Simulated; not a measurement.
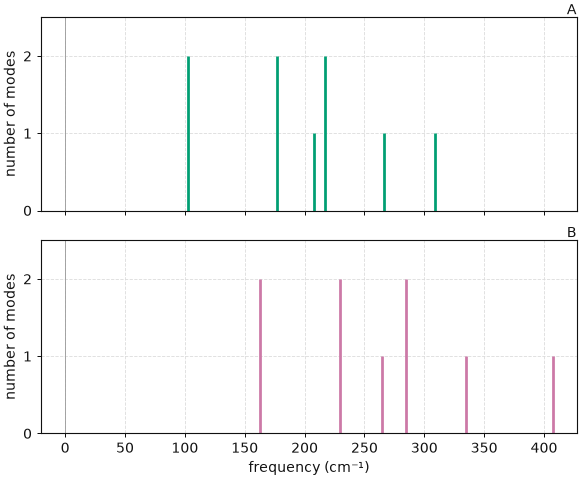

The figure compares two calculations of the zone-centre optical phonon frequencies (the three acoustic modes are left out). The first is for Al₃Cu, space group P4/mmm (No. 123).

Starting cell:
```
Al Cu
1.0
     2.74276    0.00000    0.00000
     0.00000    2.74276    0.00000
     0.00000    0.00000    7.44664
Al Cu
3 1
Direct
  0.00000 0.00000 0.50000
  0.50000 0.50000 0.22107
  0.50000 0.50000 0.77893
  0.00000 0.00000 0.00000
```

How it was computed, with an electronic-structure code: harmonic phonon frequencies at the zone centre with atoms at rest in the given cell, without the long-range term of polar modes, the three translations left out, imaginary frequencies are negative; plane waves with PAW datasets, Γ-centred k mesh. Level: LDA, no spin polarisation.

```
                            setting            value
                        wave cutoff           420 eV
                             k mesh          16×16×6
                        occupations      Fermi–Dirac
                     smearing width          0.15 eV
volume relative to the relaxed cell             0.98
                      phonon method  linear response
```

In the second, the cell is compressed by 13.6 % in volume, to 12.10 Å³/atom, with its shape relaxed.

Which of A and B is the second calculation, and what did the change do?

B. The highest mode rises from 309.0 to 407.1 cm⁻¹ (+32 %) and the lowest optical mode rises from 103.0 to 162.8 cm⁻¹ (+58 %). The shift of the highest mode amounts to a Grüneisen parameter of 1.89.

For both, limits of the calculation: metal sensitive to the k mesh.

Cost: of two timed runs behind this (LDA phonon), the shorter took 3.3 min of wall time and the longer 4.1 min, on one thread of AMD EPYC (Zen 3). Launch command: `dft run input.yaml --threads 1 --pin off --max-ram 3072MiB --backend cpu --events-out ev --progress --plain --runs-dir out`. The hosts were shared, so the times are rough. The program was a development build.
